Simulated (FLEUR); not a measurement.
System: rocksalt KF, space group Fm-3m (No. 225), 2 atoms in the primitive cell. The cell is scaled uniformly. Level of theory: PBEsol, all-electron, no spin polarisation, no spin-orbit coupling, 9×9×9 k mesh, Fermi-Dirac smearing of 0.05 eV; code FLEUR MaX-R8.1 (later development tree).

At 19.07 Å³/atom the lowest conduction level lies 6.04 eV (Γ) above the valence top at Γ.

Q: How does this level move from 17.93 Å³/atom to 20.22 Å³/atom?

A: Γ falls by 0.60 eV. A straight line against ln V has a slope of −5.0 eV at Γ.

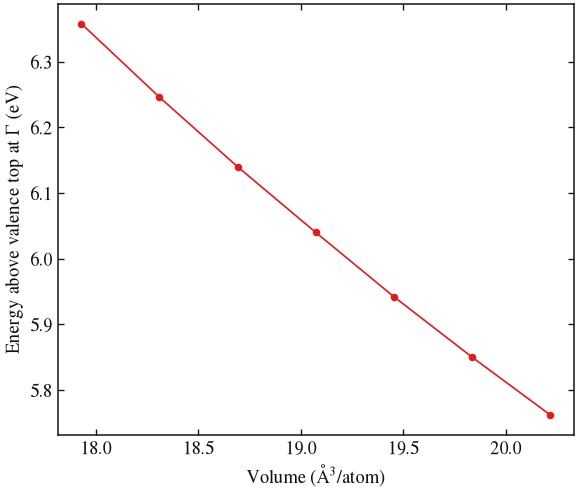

Lowest conduction level at Γ, counted from the valence-band top at Γ.

| volume | Γ (eV) |
| --- | --- |
| 17.93 Å³/atom | 6.36 |
| 18.31 Å³/atom | 6.25 |
| 18.69 Å³/atom | 6.14 |
| 19.07 Å³/atom | 6.04 |
| 19.46 Å³/atom | 5.94 |
| 19.84 Å³/atom | 5.85 |
| 20.22 Å³/atom | 5.76 |

LDA, GGA and most meta-GGA functionals understate gaps.

Run times: 7 timed runs behind this (inputs of 2 atoms) needed 20 to 47 s of wall time each (median 21 s), on one thread of Intel Xeon 6975P-C (Granite Rapids) or Intel Xeon Platinum 8259CL (Skylake/Cascade Lake). The hosts were shared with other jobs.
